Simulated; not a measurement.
System: rocksalt KBr, space group Fm-3m (No. 225), 2 atoms in the primitive cell; cubic a = 6.585 Å. Run without spin-orbit coupling: PBE, built-in PAW set, 7×7×7 k mesh, 420 eV cutoff, Fermi-Dirac smearing of 0.01 eV. Run with it: PBE, built-in PAW set, 7×7×7 k mesh, 420 eV cutoff, Fermi-Dirac smearing of 0.01 eV. Neither carries moments.

Without spin-orbit coupling the direct gap is 4.45 eV at Γ.

What does spin-orbit coupling change near the gap?

Answer. The threefold valence top at Γ (six states with spin) splits into a fourfold level on top and a twofold one 0.50 eV below it, the split-off level. The vertical gap goes from 4.45 to 4.29 eV at Γ. A third of the splitting is 0.17 eV, which accounts for the change at Γ: the fourfold level rises by about that much.

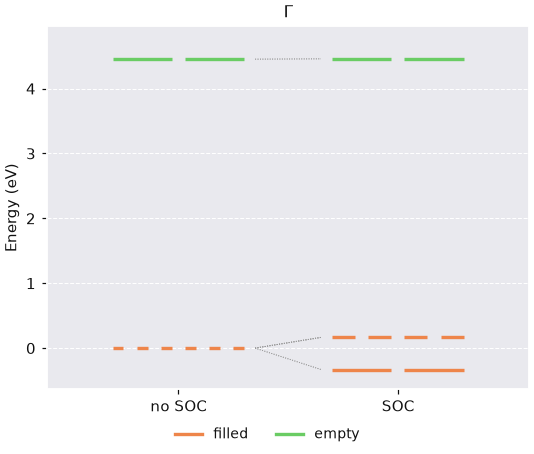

Levels at Γ, each bar one state with spin counted. Zero is the valence top without spin-orbit coupling, and the two sets are aligned on the mean of the six top valence states at Γ.

LDA, GGA and most meta-GGA functionals understate gaps.

Run times: of two timed runs behind this (inputs of 2 atoms), the shorter took 9.9 s of wall time and the longer 15 s, on one thread of Arm Neoverse V1 (where recorded). Some hosts were shared with other jobs. The program was a development build.
